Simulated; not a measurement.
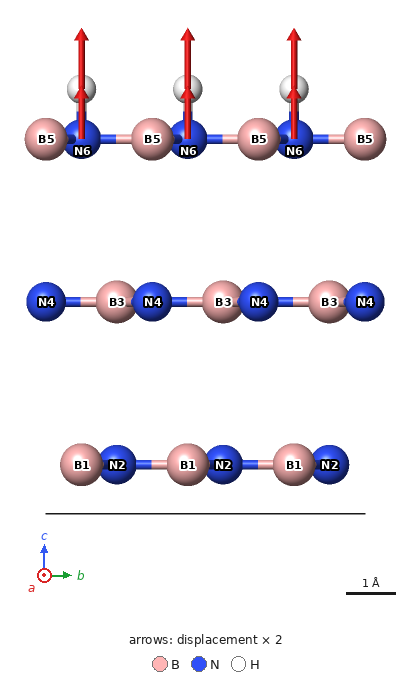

A constrained relaxation of a slab of composition B3HN3 (cut from the R3m phase). The starting structure is drawn; red arrows show the displacements, 2 times their true length.

A ball-and-stick model of the 2 × 3 repeat of the cell, outlined in the plane, without the vacuum, seen along the a axis.

Case: H put at a top N site. The slab is the (0 0 1) face of BN with H on it. 2 atoms are held fixed.

Theory: DFT PBE+D3(BJ), scalar-relativistic, plane waves, PAW. (plane-wave cutoff 420 eV; k-point mesh 12 × 12 × 1; occupations gaussian; smearing width 0.05 eV; collinear spin; dipole correction; atoms relaxed in a fixed cell; force threshold 0.03 eV/Å; at most 70 steps)

Question: Describe the change and its energy.

Answer: The largest move is that of the H atom, 0.63 Å along the normal (+c). By element the largest moves are H 0.63 Å, N 0.55 Å, B 0.10 Å. The cell doesn't change. Some distances before and after: H–N 1.020 → 1.099 Å, B–N 1.447 → 1.517 Å. Bond angles that change, for instance: B–N–H 90.1° → 107.5°, B–N–B 120.0° → 111.4°, N–B–N 120.0° → 111.4°. The energy falls by 1.146 eV per cell of the calculation in 10 accepted moves (12 points after the start). Largest force component left free by the constraints: 3.7 eV/Å at the start, 0.0083 eV/Å at the end. The line search rejected the trial step at point 3 of the run, counted from 0. 1 step only repeated the SCF at the same geometry. The program noted that the starting moments weren't kept. Cost: 4.7 min on 1 thread of Arm Neoverse V1 (shared host), peak memory 0.4 GiB.

Limits of the set-up: the periodic images lie only 2.5 Å apart, so the values are limited by the cell's size.
